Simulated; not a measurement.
System: ZrS, space group P4/nmm (No. 129).

The cell holds 4 atoms.

How it was computed, with an electronic-structure code: volume and cell lengths of one structure relaxed by several density functionals; plane waves with PAW datasets, Γ-centred k mesh. All runs: no spin polarisation.

- occupations: Gaussian
- smearing width: 0.1 eV

The space group named is that of the starting cell.

Predict the volume by functional. The cases: PBE+D3(BJ); LDA; PBE.

LDA gives 16.95 Å³/atom, PBE+D3(BJ) 17.31 Å³/atom and PBE 17.99 Å³/atom.

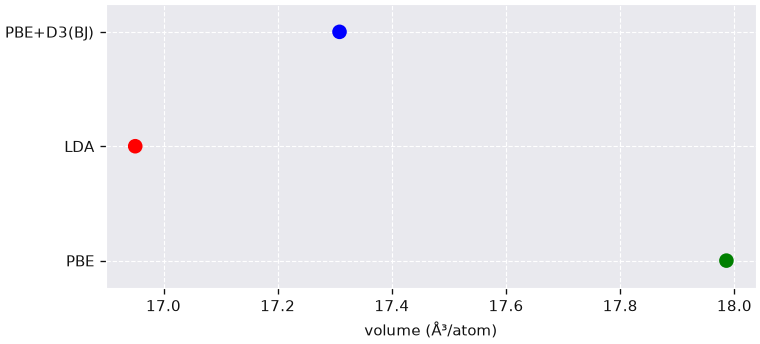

Cost: 3 of the runs behind this (inputs of 4 atoms) took 23 to 79 s of wall time each, on one thread (processor not recorded). The program was a development build.
